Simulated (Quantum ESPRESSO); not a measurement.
## Run report: Cu, single-point calculation

- system: Cu (Fm-3m, 1 atom in the cell)
- method: Kohn-Sham DFT of a periodic cell, PBE, SG15 PBE 1.2, no spin polarisation (Quantum ESPRESSO 7.5)

The structure derives from an entry of the Crystallography Open Database.

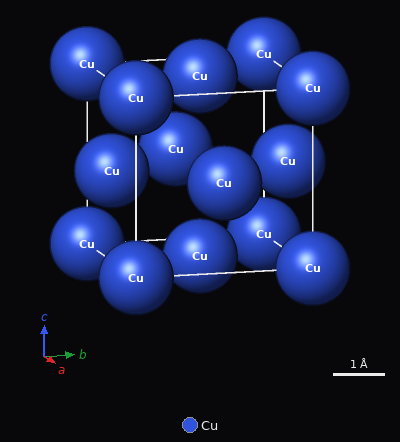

The input geometry (spheres-only view of the cell 4 times as large as that of the calculation, set on its symmetry axes, seen slightly off an axis).

Input:
```
&CONTROL
  calculation = 'scf'
  prefix = 'pwscf'
  outdir = './tmp'
  pseudo_dir = './pseudo'
  tprnfor = .true.
  tstress = .true.
  disk_io = 'nowf'
/
&SYSTEM
  ibrav = 0
  nat = 1
  ntyp = 1
  ecutwfc = 70
  nbnd = 16
  occupations = 'smearing'
  smearing = 'gaussian'
  degauss = 0.00734986
/
&ELECTRONS
  conv_thr = 2d-10
  electron_maxstep = 120
  mixing_beta = 0.5
/
ATOMIC_SPECIES
Cu    63.5460 Cu_ONCV_PBE-1.2.upf
CELL_PARAMETERS angstrom
   0.0000000000    1.8075000000    1.8075000000
   1.8075000000    0.0000000000    1.8075000000
   1.8075000000    1.8075000000    0.0000000000
ATOMIC_POSITIONS crystal
Cu     0.0000000000    0.0000000000    0.0000000000
K_POINTS automatic
4 4 4 0 0 0
```

Run on 1 thread of Arm Neoverse V1, 24 GiB of memory available, shared host.

Launched with:
```bash
OMP_NUM_THREADS=1 pw.x -in pw.in > pw.out
```

The program's output:
```
This program is part of the open-source Quantum ESPRESSO suite
     for quantum simulation of materials; please cite
         "P. Giannozzi et al., J. Phys.:Condens. Matter 21 395502 (2009);
         "P. Giannozzi et al., J. Phys.:Condens. Matter 29 465901 (2017);
         "P. Giannozzi et al., J. Chem. Phys. 152 154105 (2020);
          URL
     in publications or presentations arising from this work. More details at

     Message from routine setup:
     using ibrav=0 with symmetry is DISCOURAGED, use correct ibrav instead

     G-vector sticks info
     --------------------
     sticks:   dense  smooth     PW     G-vecs:    dense   smooth      PW
     Sum         439     439    151                 6231     6231    1139

     Using Slab Decomposition

     bravais-lattice index     =            0
     lattice parameter (alat)  =       4.8305  a.u.
     unit-cell volume          =      79.7006 (a.u.)^3
     number of atoms/cell      =            1
     number of atomic types    =            1
     number of electrons       =        19.00
     number of Kohn-Sham states=           16
     kinetic-energy cutoff     =      70.0000  Ry
     charge density cutoff     =     280.0000  Ry
     scf convergence threshold =      2.0E-10
     mixing beta               =       0.5000
     number of iterations used =            8  plain     mixing
     Exchange-correlation= PBE
                           (   1   4   3   4   0   0   0)

     celldm(1)=   4.830501  celldm(2)=   0.000000  celldm(3)=   0.000000
     celldm(4)=   0.000000  celldm(5)=   0.000000  celldm(6)=   0.000000

     crystal axes: (cart. coord. in units of alat)
               a(1) = (   0.000000   0.707107   0.707107 )
               a(2) = (   0.707107   0.000000   0.707107 )
               a(3) = (   0.707107   0.707107   0.000000 )

     reciprocal axes: (cart. coord. in units 2 pi/alat)
               b(1) = ( -0.707107  0.707107  0.707107 )
               b(2) = (  0.707107 -0.707107  0.707107 )
               b(3) = (  0.707107  0.707107 -0.707107 )

     PseudoPot. # 1 for Cu read from file:
     Cu_ONCV_PBE-1.2.upf
     Pseudo is Norm-conserving, Zval = 19.0
     Generated using ONCVPSP code by D. R. Hamann
     Using radial grid of  602 points,  6 beta functions with:
                l(1) =   0
                l(2) =   0
                l(3) =   1
                l(4) =   1
                l(5) =   2
                l(6) =   2

     atomic species   valence    mass     pseudopotential
     Cu               19.00    63.54600     Cu( 1.00)

     48 Sym. Ops., with inversion, found

   Cartesian axes

     site n.     atom                  positions (alat units)
         1        Cu     tau(   1) = (   0.0000000   0.0000000   0.0000000  )

     number of k points=     8  Gaussian smearing, width (Ry)=  0.0073
                       cart. coord. in units 2pi/alat
        k(    1) = (   0.0000000   0.0000000   0.0000000), wk =   0.0312500
        k(    2) = (   0.1767767   0.1767767  -0.1767767), wk =   0.2500000
        k(    3) = (  -0.3535534  -0.3535534   0.3535534), wk =   0.1250000
        k(    4) = (   0.3535534   0.0000000   0.0000000), wk =   0.1875000
        k(    5) = (  -0.1767767  -0.5303301   0.5303301), wk =   0.7500000
        k(    6) = (   0.0000000  -0.3535534   0.3535534), wk =   0.3750000
        k(    7) = (  -0.7071068   0.0000000   0.0000000), wk =   0.0937500
        k(    8) = (  -0.7071068   0.3535534   0.0000000), wk =   0.1875000

     Dense  grid:     6231 G-vectors     FFT dimensions: (  25,  25,  25)

     Initial potential from superposition of free atoms

     starting charge      18.9734, renormalised to      19.0000
     Starting wfcs are random

     Self-consistent Calculation

     iteration #  1     ecut=    70.00 Ry     beta= 0.50
     Davidson diagonalization with overlap
     ethr =  1.00E-02,  avg # of iterations =  8.5

     Threshold (ethr) on eigenvalues was too large:
     Diagonalizing with lowered threshold

     Davidson diagonalization with overlap
     ethr =  2.84E-05,  avg # of iterations =  4.2

     total energy              =    -365.19171963 Ry
     estimated scf accuracy    <       0.00626063 Ry

     iteration #  2     ecut=    70.00 Ry     beta= 0.50
     Davidson diagonalization with overlap
     ethr =  3.30E-05,  avg # of iterations =  2.0

     total energy              =    -365.19286537 Ry
     estimated scf accuracy    <       0.00187127 Ry

     iteration #  3     ecut=    70.00 Ry     beta= 0.50
     Davidson diagonalization with overlap
     ethr =  9.85E-06,  avg # of iterations =  1.2

     total energy              =    -365.19319098 Ry
     estimated scf accuracy    <       0.00016384 Ry

     iteration #  4     ecut=    70.00 Ry     beta= 0.50
     Davidson diagonalization with overlap
     ethr =  8.62E-07,  avg # of iterations =  2.4

     total energy              =    -365.19321551 Ry
     estimated scf accuracy    <       0.00000282 Ry

     iteration #  5     ecut=    70.00 Ry     beta= 0.50
     Davidson diagonalization with overlap
     ethr =  1.48E-08,  avg # of iterations =  2.0

     total energy              =    -365.19321605 Ry
     estimated scf accuracy    <       0.00000054 Ry

     iteration #  6     ecut=    70.00 Ry     beta= 0.50
     Davidson diagonalization with overlap
     ethr =  2.86E-09,  avg # of iterations =  2.0

     total energy              =    -365.19321611 Ry
     estimated scf accuracy    <          1.2E-09 Ry

     iteration #  7     ecut=    70.00 Ry     beta= 0.50
     Davidson diagonalization with overlap
     ethr =  6.09E-12,  avg # of iterations =  3.0

     total energy              =    -365.19321611 Ry
     estimated scf accuracy    <          8.5E-10 Ry

     iteration #  8     ecut=    70.00 Ry     beta= 0.50
     Davidson diagonalization with overlap
     ethr =  4.50E-12,  avg # of iterations =  1.1

     End of self-consistent calculation

          k = 0.0000 0.0000 0.0000 (   749 PWs)   bands (ev):

   -95.1101 -52.4029 -52.4029 -52.4029   8.2154  14.5344  14.5344  14.5344
    15.3743  15.3743  40.4267  42.9404  42.9404  42.9404  45.3164  45.3164

          k = 0.1768 0.1768-0.1768 (   797 PWs)   bands (ev):

   -95.1032 -52.4563 -52.4110 -52.4110  10.3373  14.2747  14.6864  14.6864
    15.4418  15.4418  30.0426  40.2325  40.4321  40.4321  46.1541  46.1541

          k =-0.3536-0.3536 0.3536 (   778 PWs)   bands (ev):

   -95.0963 -52.5092 -52.4190 -52.4190  12.4779  14.5010  14.5010  15.9258
    15.9258  16.5702  21.3363  38.8544  39.7262  39.7262  42.6548  42.6548

          k = 0.3536 0.0000 0.0000 (   817 PWs)   bands (ev):

   -95.1009 -52.4543 -52.4235 -52.4235  10.9787  13.8061  14.9018  15.1859
    15.1859  15.6349  34.7088  34.7088  35.9611  36.5959  39.6984  54.9803

          k =-0.1768-0.5303 0.5303 (   788 PWs)   bands (ev):

   -95.0940 -52.4916 -52.4466 -52.4315  13.1239  13.6945  14.5528  15.1734
    15.9677  18.5109  24.2943  30.1646  33.7125  37.2243  46.9682  51.2887

          k = 0.0000-0.3536 0.3536 (   792 PWs)   bands (ev):

   -95.0963 -52.4793 -52.4487 -52.4191  12.8648  14.0238  14.2375  15.0356
    15.3495  17.2578  27.2963  28.5041  38.0986  39.3533  47.9396  48.8919

          k =-0.7071 0.0000 0.0000 (   790 PWs)   bands (ev):

   -95.0917 -52.5041 -52.4438 -52.4438  12.6796  13.1266  15.9145  16.0649
    16.0649  19.0731  24.6955  30.6990  30.6990  35.1566  37.8276  60.4849

          k =-0.7071 0.3536 0.0000 (   772 PWs)   bands (ev):

   -95.0917 -52.4739 -52.4739 -52.4443  13.4229  14.0220  14.0220  15.3223
    16.0684  23.7857  23.7857  25.8966  26.3913  45.9585  45.9585  47.0697

     the Fermi energy is    18.3885 ev

!    total energy              =    -365.19321611 Ry
     estimated scf accuracy    <          7.6E-11 Ry
     smearing contrib. (-TS)   =      -0.00034720 Ry
     internal energy E=F+TS    =    -365.19286891 Ry

     The total energy is F=E-TS. E is the sum of the following terms:
     one-electron contribution =    -196.21850726 Ry
     hartree contribution      =     108.17601338 Ry
     xc contribution           =     -34.86549716 Ry
     ewald contribution        =    -242.28487785 Ry

     convergence has been achieved in   8 iterations

     Forces acting on atoms (cartesian axes, Ry/au):

     atom    1 type  1   force =     0.00000000    0.00000000    0.00000000

     Total force =     0.000000     Total SCF correction =     0.000000

     Computing stress (Cartesian axis) and pressure

          total   stress  (Ry/bohr**3)                   (kbar)     P=     -109.81
  -0.00074644  -0.00000000  -0.00000000         -109.81       -0.00       -0.00
  -0.00000000  -0.00074644  -0.00000000           -0.00     -109.81       -0.00
  -0.00000000  -0.00000000  -0.00074644           -0.00       -0.00     -109.81

=------------------------------------------------------------------------------=
   JOB DONE.
=------------------------------------------------------------------------------=
```

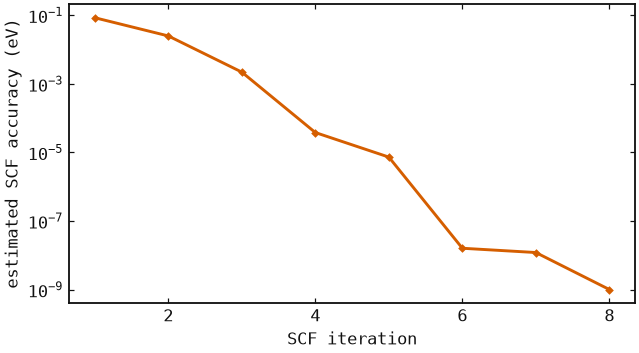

Convergence of the self-consistent field: estimated SCF accuracy against the iteration. The field takes 8 iterations in all.

Key numbers:

```json
{"quantity": "outcome", "value": "converged"}
{"quantity": "space group (tolerance 0.01 Å)", "value": "Fm-3m (225)"}
{"quantity": "electrons treated", "value": "19"}
{"quantity": "free energy", "value": "−4968.7068 eV"}
{"quantity": "Fermi energy", "value": "18.388 eV"}
{"quantity": "gap on the k-point mesh", "value": "none (metallic)"}
{"quantity": "pressure", "value": "−10.98 GPa"}
{"quantity": "largest force (length of the vector)", "value": "under 0.001 eV/Å"}
{"quantity": "wall time", "value": "1.3 s"}
{"quantity": "peak memory", "value": "0.05 GiB"}
```

The settings depart from the standard set-up of this series, which can bear on the numbers. Points of doubt noted for this run: coarse mesh.
